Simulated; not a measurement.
NiF2 (space group P4_2/mnm, No. 136). Coordinates: the end point of a relaxation with the program, DFT, PAW plane waves, r2scan+U.

```cif
data_structure
_symmetry_space_group_name_H-M 'P4_2/mnm'
_symmetry_Int_Tables_number 136
_cell_length_a 4.6856
_cell_length_b 4.6856
_cell_length_c 3.0902
_cell_angle_alpha 90.000
_cell_angle_beta 90.000
_cell_angle_gamma 90.000
_cell_volume 67.84
loop_
_atom_site_label
_atom_site_type_symbol
_atom_site_symmetry_multiplicity
_atom_site_Wyckoff_symbol
_atom_site_fract_x
_atom_site_fract_y
_atom_site_fract_z
_atom_site_occupancy
Ni1 Ni 2 a 0.00000 0.00000 0.00000 1
F1 F 4 f 0.30306 0.30306 0.00000 1
```

Bonds are taken as F–Ni below 2.3 Å; no other contact counts. The graph is simplified in the usual way: terminal and isolated atoms are pruned, two-connected atoms become edges.

Derive the underlying net.

The result is a binodal (3,6)-connected, three-periodic net: F is a 3-connected node; Ni is a 6-connected node, in the ratio 2:1. It is the rtl net, known from rutile. It is a single net, without interpenetration.

| node | links | point symbol | coordination sequence |
| --- | --- | --- | --- |
| F | 3 | 4·6² | 3 14 19 62 51 |
| Ni | 6 | 4²·6¹⁰·8³ | 6 10 38 34 102 |

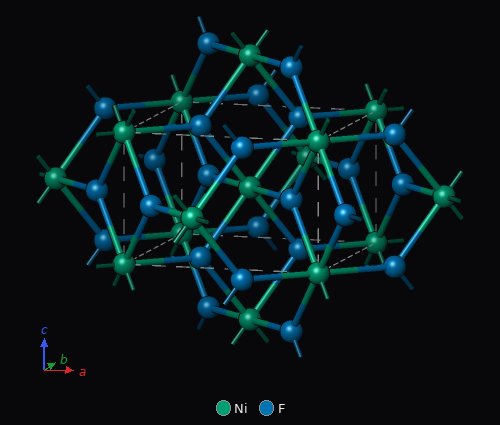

Nodes are coloured by topological kind. Edges to nodes outside the piece are drawn as stubs.

The run behind this (6 atoms in its input) took 1.7 min of wall time on 2 threads (processor not recorded). Command: `dft run input.yaml --threads 2 --pin off --max-ram 4096MiB --backend cpu --events-out ev --progress --plain --runs-dir out`. The program was a development build.
